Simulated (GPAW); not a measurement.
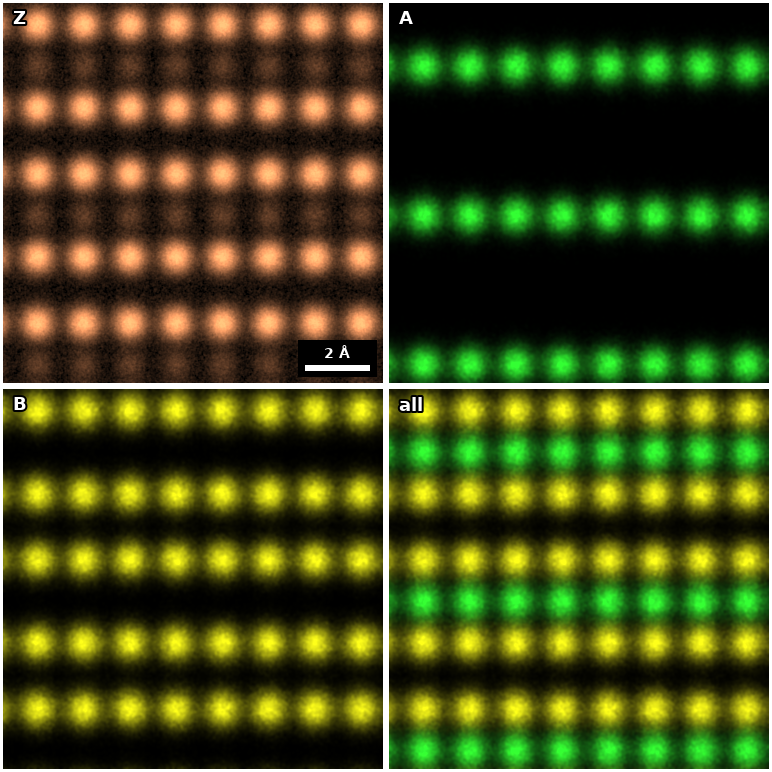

Ti2O (P-3m1, No. 164) along [210]. Panel Z: Simulated incoherent Z contrast: every atom adds Z^1.8 spread by a probe of 0.73 Å full width; channelling and multiple scattering are left out. The probe carries 25 % of its weight in a tail 2.5 times as wide. The display is stretched by a gamma of 0.65; percentages refer to the linear signal. Shot noise was added. The other panels are simulated element maps (the number of atoms of one element along the beam, blurred by 0.9 Å, with counting noise; each on its own scale, no channelling); the last overlays them. Structure used: an entry of the Crystallography Open Database, as set up for an electronic-structure calculation.

```cif
data_structure
_symmetry_space_group_name_H-M 'P-3m1'
_symmetry_Int_Tables_number 164
_cell_length_a 2.9194
_cell_length_b 2.9194
_cell_length_c 4.7130
_cell_angle_alpha 90.000
_cell_angle_beta 90.000
_cell_angle_gamma 120.000
_cell_volume 34.79
loop_
_atom_site_label
_atom_site_type_symbol
_atom_site_symmetry_multiplicity
_atom_site_Wyckoff_symbol
_atom_site_fract_x
_atom_site_fract_y
_atom_site_fract_z
_atom_site_occupancy
Ti1 Ti 2 d 0.33333 0.66667 0.72126 1
O1 O 1 a 0.00000 0.00000 0.00000 1
```

Q: Which element does each lettered map show?

A: O, B: Ti. The projected cell (1.46 × 4.71 Å, 90°) holds 3 columns: 2 of Ti and 1 of O. No column is shared by two of the mapped elements.

A run of the PBE single point behind this (3 atoms in its input) took 42 s on one thread of Intel Xeon Platinum 8488C (Sapphire Rapids). The host was shared with other jobs.
